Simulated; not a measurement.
**LiPN$_{2}$: a changed input and its effect**

System: LiPN$_{2}$ (I-42d, 8 atoms in the cell).
Method of run 1: DFT, PBE, dispersion d3bj, plane waves, PAW, no spin polarisation.

The structure derives from an entry of the Crystallography Open Database. Text and figures count atoms from 1; the logs count them from 0 in places.

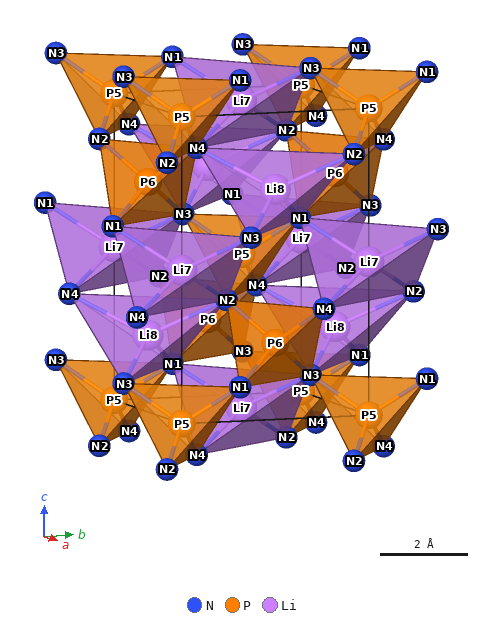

Fig. 1: The structure as given in the input (polyhedral view of the cell 2 times as large as that of the calculation, set on its symmetry axes, seen slightly off an axis; polyhedra are completed across the faces of the cell; atoms are numbered from 1 in the order of the input).

The input, run 1:
```yaml
crystal:
  lattice:
    - [0.0, 4.580117, 0.0]
    - [4.580117, 0.0, 0.0]
    - [2.290058, 2.290058, -3.562981]
  atoms:
    - { symbol: "N", position: [0.375, 0.2949, 0.75] }
    - { symbol: "N", position: [0.7051, 0.125, 0.25] }
    - { symbol: "N", position: [0.875, 0.9551, 0.75] }
    - { symbol: "N", position: [0.0449, 0.625, 0.25] }
    - { symbol: P, position: [0.0, 0.0, 0.0] }
    - { symbol: P, position: [0.75, 0.25, 0.5] }
    - { symbol: Li, position: [0.5, 0.5, 0.0] }
    - { symbol: Li, position: [0.25, 0.75, 0.5] }
  symmetry: { tolerance: 0.0003 }
kpoints:
  mp_grid: { grid: [5, 5, 5], shift: [0, 0, 0] }
magnetization:
  spin_polarized: false
scf:
  occupations: { method: fermi_dirac }
hamiltonian:
  pseudopotentials: { kind: paw }
  xc: pbe
  dispersion: d3bj
basis:
  ecutwfc: 420
output:
  forces: true
  stress: true
  eigenvalues: true
```

Launched with:
```bash
dft run input.yaml --threads 1 --pin off --max-ram 2560MiB --backend cpu --events-out ev --progress --plain --runs-dir out
```

Hardware: 1 thread of Arm Neoverse V1, 24 GiB of memory available, shared host.

Output, shortened to warnings, some set-up lines, iterations and results (run 1):
```
Basis set: ecut = 420 eV, 1459 PW (Γ), exchange–correlation on 64×64×72 points (8 copies of the dense FFT grid, shifted against one another)
Symmetry: 8 space group operations
k-points: 18 of 125 (time reversal used)
Initial density: superposition of atomic densities (neutral atoms: chi_scale 0, normalization atom), corrected by the library's trained network
[...]
SCF iter   1: F=—  HF=-3465.226621 eV  |F-HF|=—  |Δ(HF+E_count)|=         —  Δρ=2.22e-3  dr2=2.21e-3  ethr=1.77e-3  ⟨swp⟩=6.7  Hψ=2822  notcnv=0  defer=3
SCF iter   2: F=—  HF=-3465.227821 eV  |F-HF|=—  |Δ(HF+E_count)|=   1.20e-3  Δρ=9.53e-4  dr2=2.26e-4  ethr=6.13e-6  ⟨swp⟩=3.3  Hψ=1051  notcnv=0  defer=4
SCF iter   3: F=—  HF=-3465.228216 eV  |F-HF|=—  |Δ(HF+E_count)|=   3.95e-4  Δρ=3.59e-4  dr2=2.93e-5  ethr=6.28e-7  ⟨swp⟩=2.8  Hψ=734  notcnv=0
SCF iter   4: F=—  HF=-3465.228301 eV  |F-HF|=—  |Δ(HF+E_count)|=   8.51e-5  Δρ=4.32e-5  dr2=5.28e-7  ethr=8.15e-8  ⟨swp⟩=2.0  Hψ=705  notcnv=0
SCF iter   5: F=-3465.228301 eV  HF=-3465.228301 eV  |F-HF|=4.81e-9  |Δ(HF+E_count)|=   5.84e-7  Δρ=8.74e-6  dr2=3.47e-8  ethr=1.47e-9  ⟨swp⟩=2.1  Hψ=724  notcnv=0
SCF iter   6: F=-3465.228301 eV  HF=-3465.228301 eV  |F-HF|=2.70e-10  |Δ(HF+E_count)|=   1.94e-8  Δρ=9.25e-7  dr2=4.79e-10  ethr=9.63e-11  ⟨swp⟩=6.3  Hψ=2061  notcnv=0
SCF 1 converged in 6 iterations: F = -3465.228301 eV  dr2 = 4.79e-10
SCF converged after 6 iterations
Free energy (F): -3465.228301 eV
Harris-Foulkes:  -3465.228301 eV  (|F-HF|=2.70e-10)
Internal energy: -3465.228301 eV  (E = F + TS)
E sigma→0 (E₀):  -3465.228301 eV
Fermi energy:    8.896285 eV
--- Per-component energies (eV) ---
  E_band       = -143.808760
  E_kinetic    = 739.809699
  E_local      = -1234.824887  (includes V_loc(G=0)·N_el)
  E_nonlocal   = 178.255252
  E_hartree    = 379.131898
  E_xc         = -393.929299
  E_vxc        = -466.801355  (∫ρ·V_xc dr)
  E_paw        = -1691.050759  (= ΣΔE_a)
  E_vpaw       = -118.511745  (= ΣTr[D̂ρ^β])
  E_aug_tail   = 0.000444  (compensation charges beyond the density's cutoff)
  E_ewald      = -1440.457787
  E_disp       = -2.162862  (pairwise vdW)
  E_smearing   = -0.000000  (= −TS)
  E_closure    = 0.000000  (closes the sum)
  Σ components = -3465.228301   (vs F -3465.228301, Δ=0.00e0)
--- Forces (eV/Å), atoms counted from 1 ---
  atom   1  N      0.08258135    -0.00000000    -0.00000001
  atom   2  N      0.00000000    -0.08258135     0.00000001
  atom   3  N     -0.08258135     0.00000000     0.00000001
  atom   4  N     -0.00000000     0.08258135    -0.00000001
  atom   5  P     -0.00000000     0.00000000     0.00000000
  atom   6  P     -0.00000000     0.00000000     0.00000000
  atom   7  Li    -0.00000000     0.00000000    -0.00000000
  atom   8  Li    -0.00000000     0.00000000    -0.00000000
  max |Σ_I F_I| component: 1.32e-16 eV/Å
--- Stress (GPa, compression-positive) ---
       -2.521514       0.000000       0.000000
        0.000000      -2.521514       0.000000
        0.000000       0.000000      -0.096685
  P = ⅓ Tr σ = -1.7132 GPa (-17.132 kbar)
```

The input of run 2 differs as follows (lines with − go, lines with + come):
```diff
+  mixing: { preconditioner: resta }
+  algorithm: density_mixing
-  dispersion: d3bj
```

How does run 2 compare with run 1?

The total energies belong to different models, so their difference says nothing on which is more stable or more accurate. The pressure goes from −1.71 to 2.99 GPa. The dispersion correction adds attraction between all atoms, which pulls the cell inwards and lowers the pressure. The number of SCF iterations is the same.

Output, shortened to warnings, some set-up lines, iterations and results (run 2):
```
Basis set: ecut = 420 eV, 1459 PW (Γ), exchange–correlation on 64×64×72 points (8 copies of the dense FFT grid, shifted against one another)
Symmetry: 8 space group operations
k-points: 18 of 125 (time reversal used)
Initial density: superposition of atomic densities (neutral atoms: chi_scale 0, normalization atom), corrected by the library's trained network
[...]
SCF iter   1: F=—  HF=-3463.063759 eV  |F-HF|=—  |Δ(HF+E_count)|=         —  Δρ=2.22e-3  dr2=2.21e-3  ethr=1.77e-3  ⟨swp⟩=6.7  Hψ=2822  notcnv=0  defer=3
SCF iter   2: F=—  HF=-3463.064919 eV  |F-HF|=—  |Δ(HF+E_count)|=   1.16e-3  Δρ=1.05e-3  dr2=3.60e-4  ethr=6.13e-6  ⟨swp⟩=3.3  Hψ=1041  notcnv=0  defer=4
SCF iter   3: F=—  HF=-3463.065327 eV  |F-HF|=—  |Δ(HF+E_count)|=   4.08e-4  Δρ=4.61e-4  dr2=7.91e-5  ethr=1.00e-6  ⟨swp⟩=2.8  Hψ=743  notcnv=0
SCF iter   4: F=—  HF=-3463.065437 eV  |F-HF|=—  |Δ(HF+E_count)|=   1.10e-4  Δρ=7.46e-5  dr2=2.38e-6  ethr=2.20e-7  ⟨swp⟩=2.1  Hψ=666  notcnv=0
SCF iter   5: F=—  HF=-3463.065439 eV  |F-HF|=—  |Δ(HF+E_count)|=   1.98e-6  Δρ=1.90e-5  dr2=2.23e-7  ethr=6.61e-9  ⟨swp⟩=2.7  Hψ=706  notcnv=0
SCF iter   6: F=-3463.065439 eV  HF=-3463.065439 eV  |F-HF|=3.75e-9  |Δ(HF+E_count)|=   2.59e-7  Δρ=3.26e-6  dr2=4.34e-9  ethr=2.78e-10  ⟨swp⟩=9.3  Hψ=2126  notcnv=0
SCF 1 converged in 6 iterations: F = -3463.065439 eV  dr2 = 4.34e-9
SCF converged after 6 iterations
Free energy (F): -3463.065439 eV
Harris-Foulkes:  -3463.065439 eV  (|F-HF|=3.75e-9)
Internal energy: -3463.065439 eV  (E = F + TS)
E sigma→0 (E₀):  -3463.065439 eV
Fermi energy:    8.896286 eV
--- Per-component energies (eV) ---
  E_band       = -143.809250
  E_kinetic    = 739.809984
  E_local      = -1234.825626  (includes V_loc(G=0)·N_el)
  E_nonlocal   = 178.255384
  E_hartree    = 379.132317
  E_xc         = -393.929337
  E_vxc        = -466.801402  (∫ρ·V_xc dr)
  E_paw        = -1691.050818  (= ΣΔE_a)
  E_vpaw       = -118.511714  (= ΣTr[D̂ρ^β])
  E_aug_tail   = 0.000444  (compensation charges beyond the density's cutoff)
  E_ewald      = -1440.457787
  E_smearing   = -0.000000  (= −TS)
  E_closure    = -0.000000  (closes the sum)
  Σ components = -3463.065439   (vs F -3463.065439, Δ=0.00e0)
--- Forces (eV/Å), atoms counted from 1 ---
  atom   1  N      0.07407371    -0.00000000    -0.00000001
  atom   2  N      0.00000000    -0.07407371     0.00000001
  atom   3  N     -0.07407371     0.00000000     0.00000001
  atom   4  N     -0.00000000     0.07407371    -0.00000001
  atom   5  P     -0.00000000     0.00000000     0.00000000
  atom   6  P     -0.00000000     0.00000000     0.00000000
  atom   7  Li    -0.00000000     0.00000000     0.00000000
  atom   8  Li    -0.00000000     0.00000000    -0.00000000
  max |Σ_I F_I| component: 1.66e-16 eV/Å
--- Stress (GPa, compression-positive) ---
        2.208792       0.000000       0.000000
        0.000000       2.208792       0.000000
        0.000000       0.000000       4.561381
  P = ⅓ Tr σ = 2.9930 GPa (29.930 kbar)
```

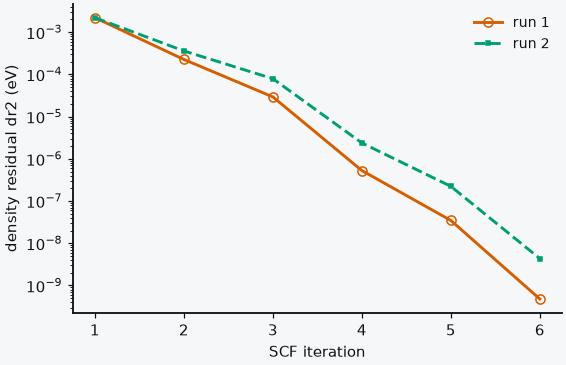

Fig. 2: Convergence of the two runs: density residual dr2 against the SCF iteration. Run 1 takes 6 iterations in all, and run 2 takes 6.

The two runs side by side:

```csv
quantity,run 1,run 2
outcome,converged,converged
free energy per atom (eV),−433.1535,−432.8832
gap on the mesh (eV),3.92,3.92
pressure (GPa),−1.71,2.99
largest force (eV/Å),0.083,0.074
SCF iterations,6,6
irreducible k-points,18,18
plane waves at Γ,1459,1459
wall time (shared host),4.3 s,4.2 s
```
